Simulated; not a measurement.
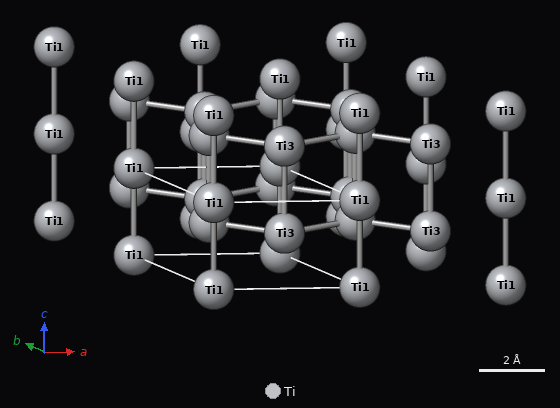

The starting point is a crystal of Ti (set up in P6/mmm). The picture is a ball-and-stick view of the cell of the calculation, repeated 2 × 2 × 2 with one cell outlined, seen from a free direction.

All numbers below come from DFT PBEsol, scalar-relativistic, plane waves, PAW. Set-up: plane-wave cutoff 420 eV; k-point mesh 12 × 12 × 18; occupations gaussian; smearing width 0.1 eV; no spin polarisation.

The variant: Equal strain along all axes, −3.0 %, is applied. Symmetry leaves the atoms no freedom, so this is a single point.

The input:
```yaml
crystal:
  lattice:
    - [4.3798313507, 0.0, 0.0]
    - [-2.1899156753, 3.793045214, 0.0]
    - [0.0, 0.0, 2.7148298391]
  atoms:
    - { symbol: Ti, position: [0.0, 0.0, 0.0] }
    - { symbol: Ti, position: [0.3333333333, 0.6666666667, 0.5] }
    - { symbol: Ti, position: [0.6666666667, 0.3333333333, 0.5] }
basis:
  ecutwfc: 420
kpoints:
  mp_grid: { grid: [12, 12, 18] }
hamiltonian:
  xc: pbesol
scf:
  occupations: { method: gaussian, width: 0.1 }
output:
  forces: true
  stress: true
  eigenvalues: true
  write_density: true
  write_potential: true
  elf: true
  volumetric_format: npy
```

Command:
```bash
dft run input.yaml --threads 1 --pin off --max-ram 2560MiB --backend cpu --events-out ev --progress --plain --runs-dir out
```

What does the calculation give for the changed structure?

Energy change: +53.8 meV per atom. Pressure: 0.0 GPa before, 12.8 GPa after. The principal stresses (compression positive) are 13.5 GPa along c and 12.5 GPa across it. All forces vanish by symmetry. It is metallic before and after. Among the bonded contacts that change: Ti–Ti 2.959 → 2.870 Å, Ti–Ti 2.799 → 2.715 Å, Ti–Ti 2.607 → 2.529 Å. The space group stays P6/mmm (No. 191).

Drawn alike, the variant:

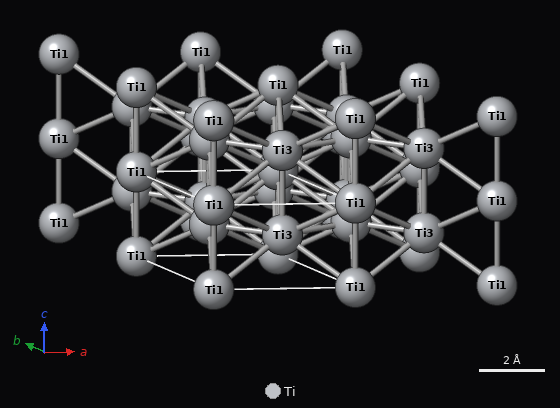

Cost: of two of the runs behind this (PBEsol single point; inputs of 3 atoms), the shorter needed 11 s of wall time and the longer 14 s, on one thread of Intel Xeon Platinum 8259CL (Skylake/Cascade Lake). The hosts were shared, and the program was a development build.
